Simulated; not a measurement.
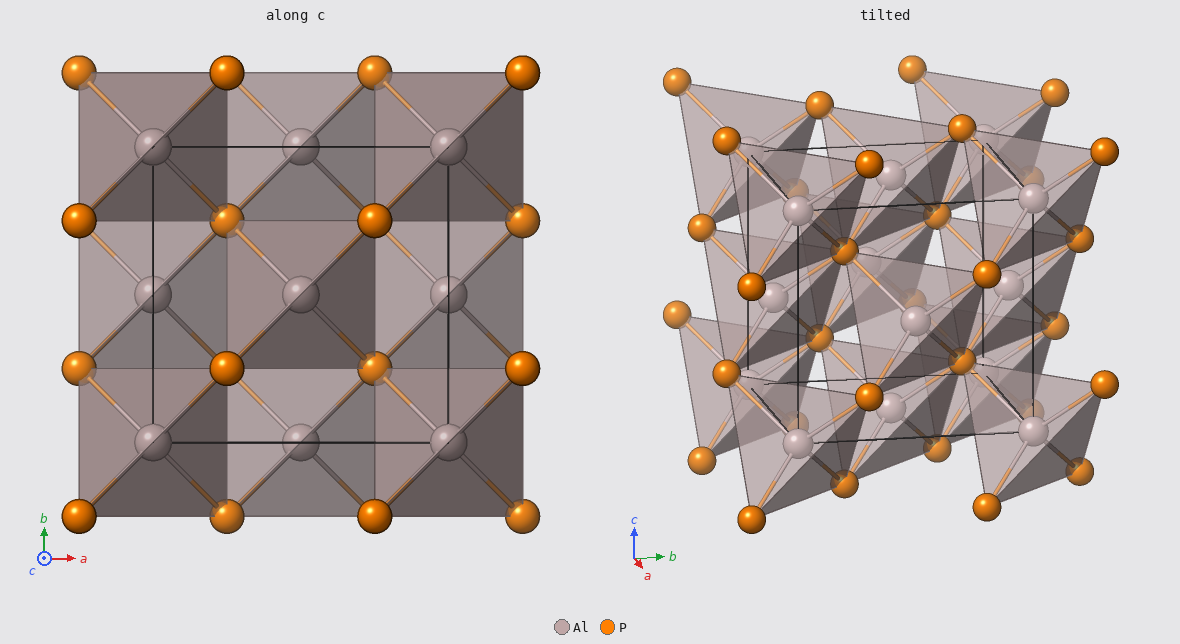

Structure drawing (polyhedral), viewed along the c axis and slightly off an axis. The edges of the conventional unit cell are marked. Some neighbours outside the box are added.

AlP, space group F-43m (No. 216), a = 5.40 Å, b = 5.40 Å, c = 5.40 Å, α = 90.00°, β = 90.00°, γ = 90.00°.

Method: DFT PBE, scalar-relativistic, plane waves, PAW; a cutoff energy of 420 eV, k-points about 0.21 Å⁻¹ apart, Gaussian smearing of 0.02 eV, no spin polarisation.

> What does the calculation say: metal or gapped?

A semiconductor at this level, with a gap of 1.51 eV.

> Which way would the volume go on relaxing?

The computed pressure is 5.7 GPa (compressed: it would expand).

The structure was taken from a structure listed in the Materials Project. Later steps of the study changed the cell or its atoms. It was run through an electronic-structure code as a DFT input.

At this level of theory the cell isn't at rest (compressed, at 6 GPa), so its distances can differ from those at equilibrium, the more so the softer the solid.

Timing: the run behind this (4 atoms in its input, 2 SCF iterations) took 5.4 s of wall time on one thread of AMD EPYC 9R45 (Zen 5), with a peak memory of 0.39 GiB. The host was shared, so the time is rough. The program was a development build.
